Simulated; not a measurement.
# Single-point calculation of BN

- system: BN (Cm, 4 atoms in the cell)
- method: DFT PBE+D3(BJ), scalar-relativistic, plane waves, PAW, no spin polarisation

The structure derives from an entry of the Crystallography Open Database. Figures and captions count atoms from 1; the log counts them from 0 in places.

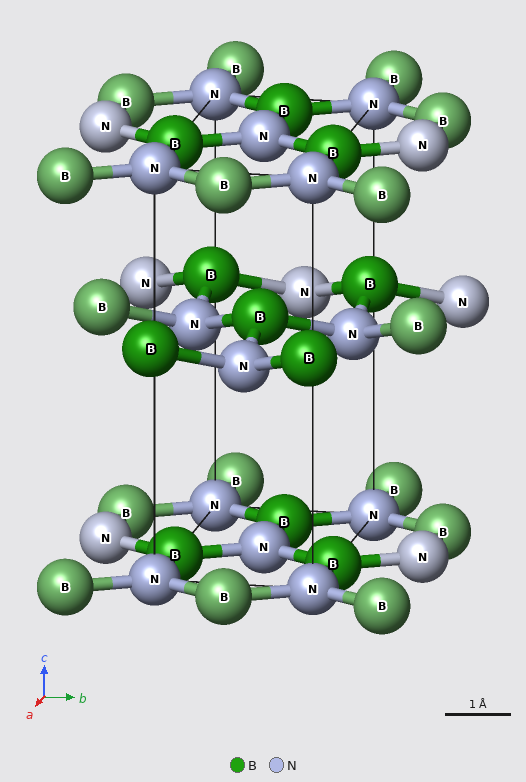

*The structure as given in the input (ball-and-stick view of the cell 2 times as large as that of the calculation, set on its symmetry axes, seen slightly off an axis; neighbours outside the cell are drawn fainter).*

### Key numbers

| quantity | value |
| --- | --- |
| outcome | converged |
| space group (tolerance 0.01 Å) | Cm (8) |
| electrons treated | 16 |
| free energy | −1082.4193 eV |
| Fermi energy | 7.589 eV |
| gap on the k-point mesh | 0.22 eV |
| pressure | 8.18 GPa |
| largest force (length of the vector) | 11.816 eV/Å |
| hardware | 2 threads of Arm Neoverse V1, 24 GiB of memory available, shared host |
| wall time | 6 s (CPU time 12 s) |
| peak memory | 0.36 GiB |

### Input
```yaml
crystal:
  lattice:
    - [2.5061233057, 0.0, 0.0]
    - [-1.2530616528, 2.1703664477, 0.0]
    - [0.0, 0.0, 6.597357142]
  atoms:
    - { symbol: B, position: [-0.0663482428, -0.1326964856, 0.4272435932] }
    - { symbol: B, position: [0.3333333333, 0.6666666667, 0.0] }
    - { symbol: "N", position: [0.0, 0.0, 0.0] }
    - { symbol: "N", position: [0.6666666667, 0.3333333333, 0.5] }
basis:
  ecutwfc: 420
kpoints:
  mp_grid: { grid: [12, 12, 4] }
hamiltonian:
  xc: pbe
  dispersion: d3bj
scf:
  occupations: { method: gaussian, width: 0.05 }
output:
  forces: true
  stress: true
  eigenvalues: true
  write_density: true
  write_potential: true
  elf: true
  volumetric_format: npy
```

Launch command:
```bash
dft run input.yaml --threads 2 --pin off --max-ram 4096MiB --backend cpu --events-out ev --progress --plain --runs-dir out
```

### The program's output
```
Engine: dft, aarch64-unknown-linux-gnu
Pseudopotentials: kind: paw
Pseudopotential: B, paw, valence charge 3, recommended cutoff 420 eV (normal), B.paw
Pseudopotential: N, paw, valence charge 5, recommended cutoff 420 eV (normal), N.paw
Functional definition: PBE
  parameter kappa = 0.804
  parameter beta = 0.06672455060314922
  exchange = pbe_x(kappa = kappa, mu = beta*pi^2/3)
  correlation = pbe_c(beta = beta)
Crystal: 4 atoms, lattice volume = 35.884 Å³
Basis set: ecut = 420 eV, 713 PW (Γ), exchange–correlation on 36×36×90 points (8 copies of the dense FFT grid, shifted against one another)
Bands: 12, of which v1, the nominal top of the filled ones, is band 8 counted from 1 (7 counted from 0)
Symmetry: 2 space group operations
Space group: Cm (ITA 8), of the structure as read, at distance tolerance 3.3e-5 Å
k-points: 164 of 576 (time reversal used)
Non-local potential: B, projectors of the file, l = 0: 2, l = 1: 2, l = 2: 1
Non-local potential: N, projectors of the file, l = 0: 2, l = 1: 2, l = 2: 1
PAW form: soft (Blöchl's): semilocal exchange-correlation on the pseudo side does not see the compensation charge
PAW one-centre angular grid: B, 110 points (default); XC on 64 Gauss nodes
PAW one-centre angular grid: N, 110 points (default); XC on 64 Gauss nodes
Initial density: superposition of atomic densities (neutral atoms: chi_scale 0, normalization atom), corrected by the library's trained network
Initial wavefunctions: pseudopotential atomic-orbital guess
Functional: x = pbe(κ = 0.804, μ = 0.2195149727645171), c = pbe(β = 0.06672455060314922)
SCF iter   1: F=—  HF=-1082.433555 eV  |F-HF|=—  |Δ(HF+E_count)|=         —  Δρ=1.01e-2  dr2=4.74e-2  ethr=1.77e-3  ⟨swp⟩=6.8  Hψ=12192  notcnv=0
preconditioner: auto → none  [insulator: Δε(μ)=0.577 eV  Ē_g=14.671 eV  σ=0.050 eV  W_gap=1.00  n_scr=4 (ndim 8)  ℏωp=24.8 eV  f_vac=0.032  D(μ)=0.00/eV (n_scr^D=0)  ε∞_Penn≈3.9]
SCF iter   2: F=—  HF=-1082.423272 eV  |F-HF|=—  |Δ(HF+E_count)|=   1.03e-2  Δρ=7.67e-3  dr2=2.25e-2  ethr=2.96e-4  ⟨swp⟩=3.2  Hψ=5054  notcnv=0
SCF iter   3: F=—  HF=-1082.419552 eV  |F-HF|=—  |Δ(HF+E_count)|=   3.72e-3  Δρ=2.88e-3  dr2=3.36e-3  ethr=1.40e-4  ⟨swp⟩=2.1  Hψ=3406  notcnv=0
SCF iter   4: F=—  HF=-1082.419214 eV  |F-HF|=—  |Δ(HF+E_count)|=   3.38e-4  Δρ=1.33e-3  dr2=2.68e-4  ethr=2.10e-5  ⟨swp⟩=2.2  Hψ=2967  notcnv=0
SCF iter   5: F=—  HF=-1082.419308 eV  |F-HF|=—  |Δ(HF+E_count)|=   9.47e-5  Δρ=4.32e-4  dr2=1.97e-5  ethr=1.68e-6  ⟨swp⟩=2.3  Hψ=3208  notcnv=0
SCF iter   6: F=—  HF=-1082.419327 eV  |F-HF|=—  |Δ(HF+E_count)|=   1.84e-5  Δρ=8.99e-5  dr2=1.05e-6  ethr=1.23e-7  ⟨swp⟩=2.7  Hψ=3347  notcnv=0
SCF iter   7: F=-1082.419329 eV  HF=-1082.419329 eV  |F-HF|=1.31e-7  |Δ(HF+E_count)|=   1.94e-6  Δρ=2.20e-5  dr2=8.29e-8  ethr=6.25e-10  ⟨swp⟩=6.7  Hψ=12960  notcnv=0
SCF 1 converged in 7 iterations: F = -1082.419329 eV  dr2 = 8.29e-8
  greatest PAW one-centre occupation: 0.819 electrons in one spin orbital (limit 2), on the N atom at site 3 (counted from 0), in its partial waves of l = 0
SCF converged after 7 iterations
Free energy (F): -1082.419329 eV
Harris-Foulkes:  -1082.419329 eV  (|F-HF|=1.31e-7)
Internal energy: -1082.419328 eV  (E = F + TS)
E sigma→0 (E₀):  -1082.419328 eV
Entropy (-TS):   -0.000001 eV (-0.000 meV/atom)
Fermi energy:    7.588745 eV
--- Per-component energies (eV) ---
  E_band       = -33.252430
  E_kinetic    = 364.493814
  E_local      = -672.360519  (includes V_loc(G=0)·N_el)
  E_nonlocal   = 117.322261
  E_hartree    = 215.344530
  E_xc         = -183.757327
  E_vxc        = -227.931642  (∫ρ·V_xc dr)
  E_paw        = -413.402125  (= ΣΔE_a)
  E_vpaw       = -45.463453  (= ΣTr[D̂ρ^β])
  E_aug_tail   = 0.000195  (compensation charges beyond the density's cutoff)
  E_ewald      = -509.488414
  E_disp       = -0.571743  (pairwise vdW)
  E_smearing   = -0.000001  (= −TS)
  E_closure    = -0.000000  (closes the sum)
  Σ components = -1082.419329   (vs F -1082.419329, Δ=0.00e0)
--- Forces (eV/Å), atoms counted from 1 ---
  atom   1  B      0.00000000    11.31521011     3.40261723
  atom   2  B     -0.00000000    -0.00494919    -0.38004733
  atom   3  N     -0.00000000    -0.01722927     0.30785756
  atom   4  N     -0.00000000   -11.29310632    -3.33036009
  max |Σ_I F_I| component: 7.47e-5 eV/Å
--- Stress (GPa, compression-positive) ---
        3.663271       0.000000      -0.000000
        0.000000      29.661500     -23.914467
       -0.000000     -23.914564      -8.773565
  P = ⅓ Tr σ = 8.1837 GPa (81.837 kbar)
--- Band table (eV; the first three rows and the last of 164) ---
  k-point 0: bands = ["-13.4929", "-11.9689", "-1.8438", "1.1025", "2.8382", "2.8394", "3.1187", "7.4691", "8.4769", "14.1014", "14.4998", "15.7913"]
  k-point 1: bands = ["-13.4867", "-11.9808", "-1.6425", "0.7172", "2.8388", "2.8401", "3.1422", "7.4700", "9.0564", "13.8109", "14.1016", "15.7904"]
  k-point 2: bands = ["-13.4805", "-11.9929", "-1.3720", "0.2820", "2.8386", "2.8399", "3.1582", "7.4700", "9.7819", "13.0068", "14.1014", "15.7889"]
  k-point 163: bands = ["-10.5222", "-9.0244", "-3.4111", "-1.6924", "-1.1924", "0.5720", "2.8471", "3.7783", "9.7886", "9.9154", "14.2298", "16.4822"]
```

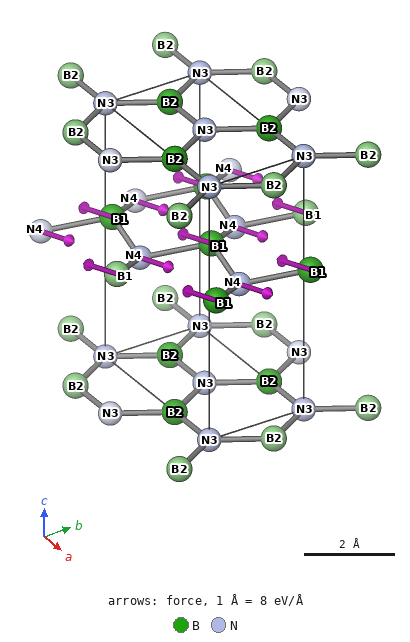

*Forces on the atoms as pink arrows (ball-and-stick view of the cell 2 times as large as that of the calculation, set on its symmetry axes, seen at an oblique angle; neighbours outside the cell are drawn fainter; atoms are numbered from 1 in the order of the input); the smallest are left out.*

The largest act on B1 (11.82 eV/Å); N4 (11.77 eV/Å). The geometry is not a stationary point of this energy.

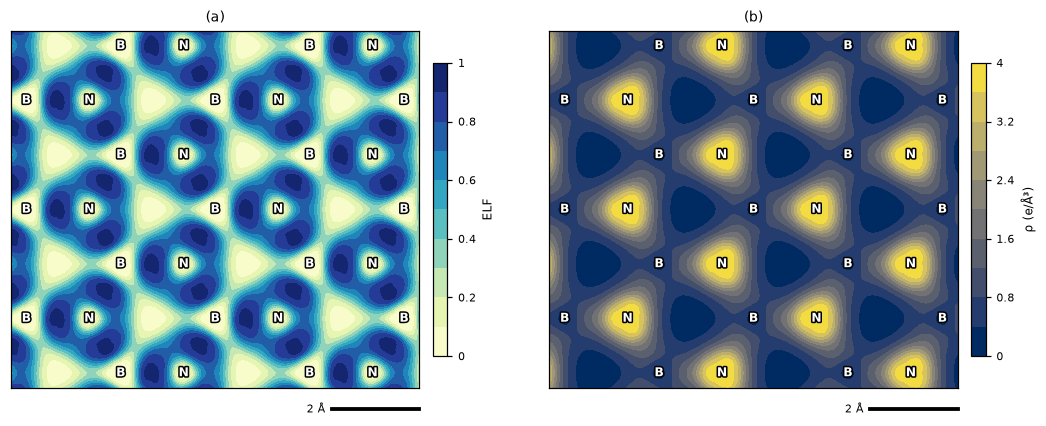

*(a) ELF; (b) valence pseudo-density on the (001) plane of the conventional cell.*

Atoms in the plane: B and N. Away from the nuclei the density in this plane falls to 0.14 e/Å³ at its lowest. The plotted fields are those of the smooth pseudo-waves, so they aren't physical inside the PAW spheres.

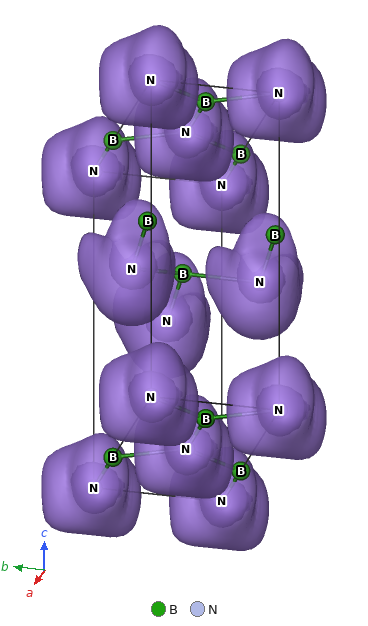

*Isosurface of the ELF at 0.7 (purple), seen at an oblique angle. Core shells and regions of very low density are left out. Sticks mark near contacts. The outline is the cell set on symmetry axes.*


